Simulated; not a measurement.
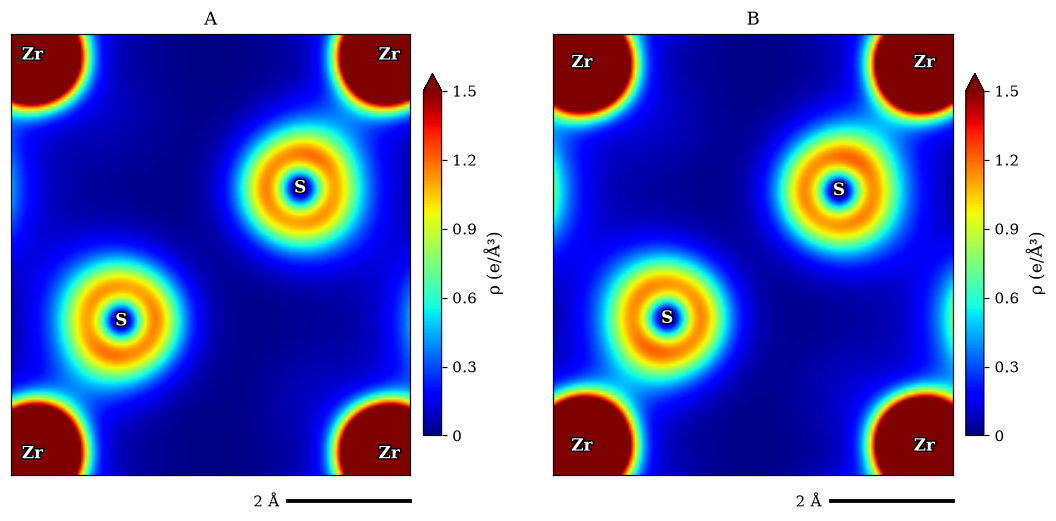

ZrS2. The valence pseudo-density of two cells that differ in size, on the (110) plane of each (indices in the axes of the calculation cell), at one length scale and on one colour scale: A has 24.1 Å³ an atom and B 21.4.

The calculation used an electronic-structure code, DFT PBE+D3(BJ), scalar-relativistic, plane waves, PAW.

In a PAW calculation such maps are meaningful between the atoms, not at the nuclei.

The larger cell:

```
CELL_PARAMETERS angstrom
3.77520 0.00000 0.00000
-1.88760 3.26942 0.00000
0.00000 0.00000 5.85000
ATOMIC_POSITIONS crystal
Zr 0.00000 0.00000 0.00000
S 0.33333 0.66667 0.24920
S 0.66667 0.33333 0.75080
```

The smaller cell: a = 3.630 Å, b = 3.630 Å, c = 5.616 Å, α = 90.00°, β = 90.00°, γ = 120.00°.

> What does the compression do to the bonding and the properties?

From the larger cell to the smaller, the shortest Zr–S contact goes from 2.62 to 2.52 Å, and the density at its midpoint from 0.4 to 0.47 e/Å³; the pressure goes from −7 to 4.1 GPa; the Kohn–Sham gap goes from 0.85 eV to 0.77 eV.

Of two timed runs behind this (PBE+D3(BJ) single point; inputs of 3 atoms), the shorter needed 15 s of wall time and the longer 16 s, on one thread of AMD EPYC (Zen 3). The hosts were shared, and the program was a development build.
